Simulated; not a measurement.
**Two runs on Al$_{3}$Ni$_{2}$**

System: Al$_{3}$Ni$_{2}$ (P-3m1, 5 atoms in the cell).
Method of run 1: DFT r2SCAN, scalar-relativistic, plane waves, PAW, no spin polarisation.

The structure derives from a Materials Project entry. Text and figures count atoms from 1; the logs count them from 0 in places.

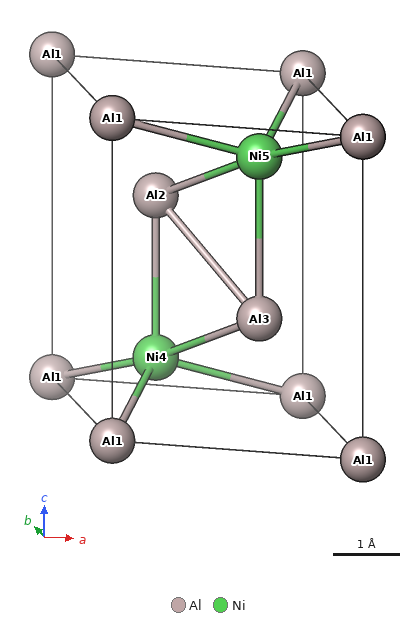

The structure (ball-and-stick view of the cell of the calculation, seen slightly off an axis; atoms are numbered from 1 in the order of the input). An atom can appear more than once, as a periodic image.

Input file, run 1:
```yaml
crystal:
  lattice:
    - [4.0067213623, 0.0, 0.0]
    - [-2.0033606812, 3.4699224857, 0.0]
    - [0.0, 0.0, 5.1046033833]
  atoms:
    - { symbol: Al, position: [0.0, 0.0, 0.0] }
    - { symbol: Al, position: [0.3333333333, 0.6666666667, 0.6484376367] }
    - { symbol: Al, position: [0.6666666667, 0.3333333333, 0.3515623633] }
    - { symbol: Ni, position: [0.3333333333, 0.6666666667, 0.1462123372] }
    - { symbol: Ni, position: [0.6666666667, 0.3333333333, 0.8537876628] }
basis:
  ecutwfc: 500
kpoints:
  mp_grid: { grid: [12, 12, 10] }
hamiltonian:
  xc: r2scan
scf:
  occupations: { method: gaussian, width: 0.15 }
output:
  forces: true
  stress: true
  eigenvalues: true
  write_density: true
  write_potential: true
  elf: true
  volumetric_format: npy
```

Launched with:
```bash
dft run input.yaml --threads 2 --pin off --max-ram 5120MiB --backend cpu --events-out ev --progress --plain --runs-dir out
```

Hardware: 2 threads of AMD EPYC (Zen 3), 189 GiB of memory available, shared host.

Output, shortened to warnings, some set-up lines, iterations and results (run 1):
```
Basis set: ecut = 500 eV, 1813 PW (Γ), exchange–correlation on 120×120×160 points (64 copies of the dense FFT grid, shifted against one another)
Symmetry: 12 space group operations
k-points: 162 of 1440
Initial density: superposition of atomic densities (neutral atoms: chi_scale 0, normalization atom), corrected by the library's trained network
[...]
SCF iter   1: F=—  HF=-13314.803951 eV  |F-HF|=—  |Δ(HF+E_count)|=         —  Δρ=2.82e-2  dr2=5.16e-1  dr2_τ=1.17e-1  ethr=1.77e-3  ⟨swp⟩=6.0  Hψ=20371  notcnv=0
SCF iter   2: F=—  HF=-13314.953465 eV  |F-HF|=—  |Δ(HF+E_count)|=   1.50e-1  Δρ=3.45e-2  dr2=4.92e-1  dr2_τ=2.87e-3  ethr=1.15e-3  ⟨swp⟩=2.6  Hψ=8687  notcnv=0  defer=175
SCF iter   3: F=—  HF=-13314.885273 eV  |F-HF|=—  |Δ(HF+E_count)|=   6.82e-2  Δρ=3.15e-3  dr2=1.13e-2  dr2_τ=8.83e-5  ethr=1.09e-3  ⟨swp⟩=2.0  Hψ=6599  notcnv=0  defer=175
SCF iter   4: F=—  HF=-13314.880882 eV  |F-HF|=—  |Δ(HF+E_count)|=   4.39e-3  Δρ=3.19e-3  dr2=4.08e-3  dr2_τ=2.62e-5  ethr=2.52e-5  ⟨swp⟩=2.0  Hψ=8263  notcnv=0  defer=171
SCF iter   5: F=—  HF=-13314.880932 eV  |F-HF|=—  |Δ(HF+E_count)|=   4.93e-5  Δρ=6.08e-4  dr2=2.91e-4  dr2_τ=2.43e-5  ethr=9.06e-6  ⟨swp⟩=2.8  Hψ=7930  notcnv=0  defer=171
SCF iter   6: F=—  HF=-13314.880942 eV  |F-HF|=—  |Δ(HF+E_count)|=   1.01e-5  Δρ=9.74e-4  dr2=4.05e-4  dr2_τ=2.18e-6  ethr=6.46e-7  ⟨swp⟩=2.0  Hψ=6542  notcnv=0  defer=171
SCF iter   7: F=—  HF=-13314.880978 eV  |F-HF|=—  |Δ(HF+E_count)|=   3.66e-5  Δρ=8.81e-5  dr2=6.14e-6  dr2_τ=6.49e-8  ethr=6.46e-7  ⟨swp⟩=2.4  Hψ=6508  notcnv=0  defer=171
SCF iter   8: F=—  HF=-13314.880980 eV  |F-HF|=—  |Δ(HF+E_count)|=   2.08e-6  Δρ=4.04e-5  dr2=1.24e-6  dr2_τ=1.04e-8  ethr=1.37e-8  ⟨swp⟩=2.5  Hψ=7412  notcnv=0  defer=171
SCF iter   9: F=-13314.880980 eV  HF=-13314.880980 eV  |F-HF|=3.81e-8  |Δ(HF+E_count)|=  1.49e-10  Δρ=9.06e-6  dr2=8.15e-8  dr2_τ=2.29e-9  ethr=2.22e-10  ⟨swp⟩=11.6  Hψ=36633 …
SCF 1 converged in 9 iterations: F = -13314.880980 eV  dr2 = 8.15e-8
SCF converged after 9 iterations
Free energy (F): -13314.880980 eV
Harris-Foulkes:  -13314.880980 eV  (|F-HF|=3.81e-8)
Internal energy: -13314.866804 eV  (E = F + TS)
E sigma→0 (E₀):  -13314.873892 eV
Entropy (-TS):   -0.014176 eV (-2.835 meV/atom)
Fermi energy:    10.595172 eV
--- Per-component energies (eV) ---
  E_band       = -834.591023
  E_kinetic    = 640.381187
  E_local      = -10427.818522  (includes V_loc(G=0)·N_el)
  E_nonlocal   = 1307.709198
  E_hartree    = 4545.325579
  E_xc         = -269.709758
  E_vxc        = -331.351332  (∫ρ·V_xc dr)
  E_paw        = -4710.033650  (= ΣΔE_a)
  E_vpaw       = -1136.154857  (= ΣTr[D̂ρ^β])
  E_aug_tail   = 0.000464  (compensation charges beyond the density's cutoff)
  E_vtau       = 22.021546  (kinetic-family band-sum trace: ∫τ·v_τ [+ j·A + Jᵃ·Aᵃ] dr)
  E_ewald      = -4399.940841
  E_core_change = -0.780461  (= ΣΔE_core)
  E_smearing   = -0.014176  (= −TS)
  E_closure    = 0.000000  (closes the sum)
  Σ components = -13314.880980   (vs F -13314.880980, Δ=0.00e0)
--- Forces (eV/Å), atoms counted from 1 ---
  atom   1  Al    -0.00000000     0.00000000     0.00000000
  atom   2  Al     0.00000000    -0.00000000     0.14756500
  atom   3  Al    -0.00000000     0.00000000    -0.14756500
  atom   4  Ni    -0.00000000     0.00000000     0.01727918
  atom   5  Ni     0.00000000    -0.00000000    -0.01727918
  max |Σ_I F_I| component: 2.78e-17 eV/Å
--- Stress (GPa, compression-positive) ---
       -3.291664       0.000000      -0.000000
        0.000000      -3.291664       0.000000
       -0.000000       0.000000     -12.674447
  P = ⅓ Tr σ = -6.4193 GPa (-64.193 kbar)
```

The input of run 2 differs as follows (lines with − go, lines with + come):
```diff
-    - [4.0067213623, 0.0, 0.0]
-    - [-2.0033606812, 3.4699224857, 0.0]
+    - [4.2070574305, 0.0, 0.0]
+    - [-2.1035287153, 3.6434186099, 0.0]
```

What does this change do to the results?

With the same functional and potentials, run 2 lies 89.9 meV per atom higher. The pressure goes from −6.42 to −15.62 GPa. The largest force goes from 0.148 to 0.173 eV/Å. The volume per atom goes from 14.19 to 15.65 Å³. The SCF takes 10 iterations against 9. The plane waves at Γ go from 1813 to 1993.

Output, shortened to warnings, some set-up lines, iterations and results (run 2):
```
Basis set: ecut = 500 eV, 1993 PW (Γ), exchange–correlation on 128×128×160 points (64 copies of the dense FFT grid, shifted against one another)
Symmetry: 12 space group operations
k-points: 162 of 1440
Initial density: superposition of atomic densities (neutral atoms: chi_scale 0, normalization atom), corrected by the library's trained network
[...]
SCF iter   1: F=—  HF=-13314.381236 eV  |F-HF|=—  |Δ(HF+E_count)|=         —  Δρ=3.20e-2  dr2=6.98e-1  dr2_τ=1.00e-1  ethr=1.77e-3  ⟨swp⟩=5.9  Hψ=20102  notcnv=0
SCF iter   2: F=—  HF=-13314.551845 eV  |F-HF|=—  |Δ(HF+E_count)|=   1.71e-1  Δρ=4.42e-2  dr2=9.51e-1  dr2_τ=4.48e-3  ethr=1.55e-3  ⟨swp⟩=2.4  Hψ=8609  notcnv=0  defer=164
SCF iter   3: F=—  HF=-13314.438666 eV  |F-HF|=—  |Δ(HF+E_count)|=   1.13e-1  Δρ=7.59e-3  dr2=2.11e-2  dr2_τ=3.89e-4  ethr=1.55e-3  ⟨swp⟩=2.0  Hψ=6421  notcnv=0  defer=164
SCF iter   4: F=—  HF=-13314.431560 eV  |F-HF|=—  |Δ(HF+E_count)|=   7.11e-3  Δρ=3.77e-3  dr2=6.46e-3  dr2_τ=3.93e-5  ethr=4.68e-5  ⟨swp⟩=2.1  Hψ=8552  notcnv=0  defer=164
SCF iter   5: F=—  HF=-13314.431631 eV  |F-HF|=—  |Δ(HF+E_count)|=   7.10e-5  Δρ=6.14e-4  dr2=2.94e-4  dr2_τ=1.96e-5  ethr=1.44e-5  ⟨swp⟩=2.1  Hψ=7492  notcnv=0  defer=164
SCF iter   6: F=—  HF=-13314.431606 eV  |F-HF|=—  |Δ(HF+E_count)|=   2.47e-5  Δρ=8.00e-4  dr2=3.33e-4  dr2_τ=1.73e-6  ethr=6.53e-7  ⟨swp⟩=2.0  Hψ=6484  notcnv=0  defer=164
SCF iter   7: F=—  HF=-13314.431620 eV  |F-HF|=—  |Δ(HF+E_count)|=   1.37e-5  Δρ=6.21e-5  dr2=4.48e-6  dr2_τ=1.50e-8  ethr=6.53e-7  ⟨swp⟩=2.3  Hψ=6846  notcnv=0  defer=164
SCF iter   8: F=—  HF=-13314.431618 eV  |F-HF|=—  |Δ(HF+E_count)|=   1.89e-6  Δρ=2.11e-5  dr2=7.39e-7  dr2_τ=5.21e-9  ethr=9.96e-9  ⟨swp⟩=2.4  Hψ=7218  notcnv=0  defer=164
SCF iter   9: F=—  HF=-13314.431618 eV  |F-HF|=—  |Δ(HF+E_count)|=   4.22e-8  Δρ=1.78e-5  dr2=2.47e-7  dr2_τ=1.77e-9  ethr=1.64e-9  ⟨swp⟩=2.1  Hψ=6574  notcnv=0  defer=164
SCF iter  10: F=-13314.431618 eV  HF=-13314.431618 eV  |F-HF|=1.83e-8  |Δ(HF+E_count)|=   1.77e-8  Δρ=5.63e-6  dr2=2.40e-8  dr2_τ=7.70e-11  ethr=2.22e-10  ⟨swp⟩=11.5  …
SCF 1 converged in 10 iterations: F = -13314.431618 eV  dr2 = 2.40e-8
SCF converged after 10 iterations
Free energy (F): -13314.431618 eV
Harris-Foulkes:  -13314.431618 eV  (|F-HF|=1.83e-8)
Internal energy: -13314.415380 eV  (E = F + TS)
E sigma→0 (E₀):  -13314.423499 eV
Entropy (-TS):   -0.016237 eV (-3.247 meV/atom)
Fermi energy:    9.300138 eV
--- Per-component energies (eV) ---
  E_band       = -880.960382
  E_kinetic    = 632.471619
  E_local      = -10605.841601  (includes V_loc(G=0)·N_el)
  E_nonlocal   = 1309.455105
  E_hartree    = 4613.194770
  E_xc         = -265.726826
  E_vxc        = -325.517712  (∫ρ·V_xc dr)
  E_paw        = -4711.502590  (= ΣΔE_a)
  E_vpaw       = -1139.490642  (= ΣTr[D̂ρ^β])
  E_aug_tail   = 0.000464  (compensation charges beyond the density's cutoff)
  E_vtau       = 21.593552  (kinetic-family band-sum trace: ∫τ·v_τ [+ j·A + Jᵃ·Aᵃ] dr)
  E_ewald      = -4285.685860
  E_core_change = -0.780461  (= ΣΔE_core)
  E_smearing   = -0.016237  (= −TS)
  E_closure    = -0.000000  (closes the sum)
  Σ components = -13314.431618   (vs F -13314.431618, Δ=0.00e0)
--- Forces (eV/Å), atoms counted from 1 ---
  atom   1  Al    -0.00000000     0.00000000    -0.00000000
  atom   2  Al    -0.00000000     0.00000000     0.17276695
  atom   3  Al     0.00000000    -0.00000000    -0.17276695
  atom   4  Ni     0.00000000    -0.00000000    -0.12512008
  atom   5  Ni    -0.00000000     0.00000000     0.12512008
  max |Σ_I F_I| component: 3.70e-17 eV/Å
--- Stress (GPa, compression-positive) ---
      -15.266041       0.000000      -0.000000
        0.000000     -15.266041       0.000000
       -0.000000       0.000000     -16.339027
  P = ⅓ Tr σ = -15.6237 GPa (-156.237 kbar)
```

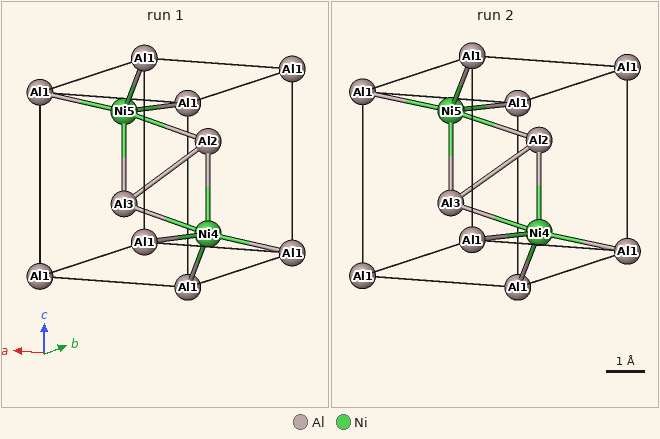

The two input geometries at one scale (ball-and-stick view of the cell of the calculation, seen at an oblique angle). No atom moves by more than 0.005 Å relative to the cell. The volume changes by +10.2 %, with a = b 4.007 → 4.207 Å (+5.0 %), c stays at 5.105 Å. Among the contacts that change: Al1–Ni4 2.431 → 2.541 Å, Al2–Ni5 2.540 → 2.645 Å, Ni4–Ni5 2.753 → 2.851 Å, Al2–Al3 2.765 → 2.863 Å.

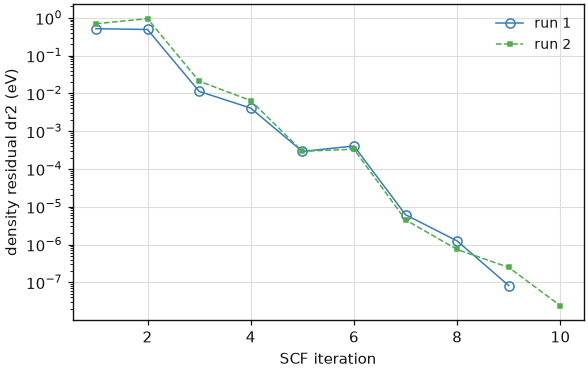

Convergence of the two runs: density residual dr2 against the SCF iteration. Run 1 takes 9 iterations in all, and run 2 takes 10.

The two runs side by side:

| quantity | run 1 | run 2 |
| --- | --- | --- |
| outcome | converged | converged |
| free energy per atom (eV) | −2662.9762 | −2662.8863 |
| energy per atom, smearing taken to zero (eV) | −2662.9748 | −2662.8847 |
| gap on the mesh (eV) | 0.00 | 0.00 |
| pressure (GPa) | −6.42 | −15.62 |
| volume per atom (Å³) | 14.19 | 15.65 |
| largest force (eV/Å) | 0.148 | 0.173 |
| SCF iterations | 9 | 10 |
| irreducible k-points | 162 | 162 |
| plane waves at Γ | 1813 | 1993 |
| wall time (shared host) | 58 s | 63 s |

For both runs: The run has no spin polarisation, so a magnetic state may lie lower. For run 2: The cell is under a tension of 15.6 GPa at this level, so it is not at its volume of zero pressure.
